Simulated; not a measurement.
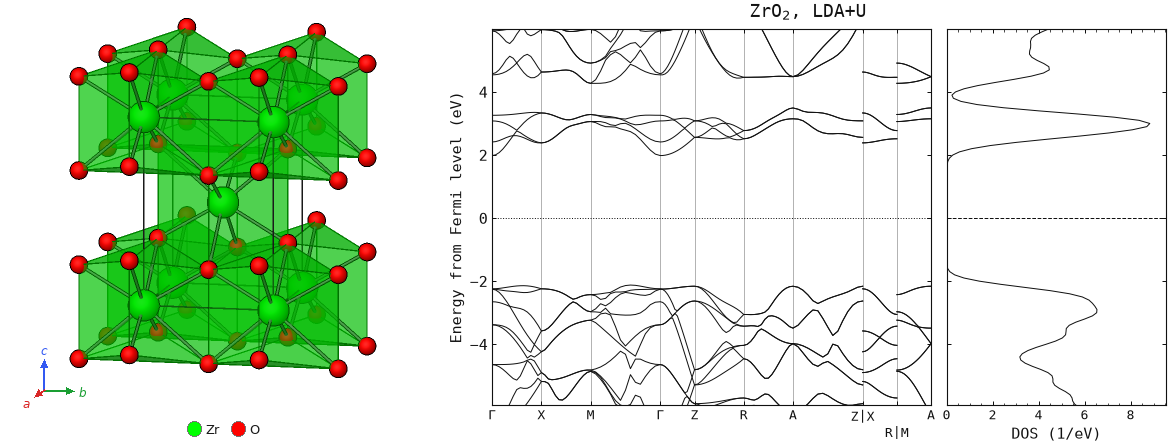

Band structure and density of states, beside the structure. Energies are counted from the Fermi level. The DOS curve is built from the levels of the k mesh with Gaussians 0.55 eV wide, which also blur the band edges; ripples of that width can come from the mesh.

This input was run:

```yaml
crystal:
  lattice:
    - [3.5961, 0.0, 0.0]
    - [0.0, 3.5961, 0.0]
    - [0.0, 0.0, 5.177]
  atoms:
    - { symbol: Zr, position: [0.5, 0.5, 0.5] }
    - { symbol: Zr, position: [0.0, 0.0, 0.0] }
    - { symbol: O, position: [0.5, 0.0, 0.797] }
    - { symbol: O, position: [0.5, 0.0, 0.297] }
    - { symbol: O, position: [0.0, 0.5, 0.703] }
    - { symbol: O, position: [0.0, 0.5, 0.203] }
hamiltonian:
  xc: lda
  pseudopotentials: { kind: paw }
  hubbard: { sites: [{ species: Zr, l: d, u_eff: 1.0 }] }
kpoints:
  mp_grid: { grid: [7, 7, 5] }
  band_path:
    path:
      - [[0.0, 0.0, 0.0], [0.0, 0.5, 0.0], [0.5, 0.5, 0.0], [0.0, 0.0, 0.0], [0.0, 0.0, 0.5], [0.0, 0.5, 0.5], [0.5, 0.5, 0.5], [0.0, 0.0, 0.5]]
      - [[0.0, 0.5, 0.0], [0.0, 0.5, 0.5]]
      - [[0.5, 0.5, 0.0], [0.5, 0.5, 0.5]]
    npoints: 14
scf:
  occupations: { method: fermi_dirac, width: 0.05 }
  n_extra_bands: 15
output:
  forces: true
  stress: true
  eigenvalues: true
  fatbands: true
  write_density: true
  write_potential: true
  elf: true
  volumetric_format: npy
```

System: ZrO2, space group P4_2/nmc, 6 atoms in the cell.

Method: LDA, Zr d U = 1 eV, built-in PAW, no spin polarisation, no spin-orbit coupling, 7×7×5 k mesh, 420 eV cutoff.

### What does the band structure say about the gap?

The bands leave a gap. The gap along this path is 4.11 eV and indirect, from the valence-band top between M and Γ to the conduction-band bottom at Γ; the smallest direct gap is 4.22 eV, at Γ. At Z the top valence band lies only 0.04 eV lower.

### Where is the tallest peak of the filled states in the window?

Within the window shown, the tallest peak of the filled states lies 0.8 eV under the valence-band top, at about 6.5 states per eV and cell.

### How much do the top valence band and the lowest conduction band disperse along the path?

The top valence band spans 0.9 eV and the lowest conduction band 1.2 eV.

The PAW data sets were made with another functional. The cell is at −6 GPa in this functional. The usual form of ZrO2 is monoclinic.

Time and hardware: the LDA+U band structure behind this (6 atoms in its input) took 9.2 s on 2 threads of AMD EPYC 7B13 (Zen 3). Launch command: `dft run input.yaml --threads 2 --pin off --max-ram 5120MiB --backend cpu --events-out ev --progress --plain --runs-dir out`. The host was shared, and the program was a development build.
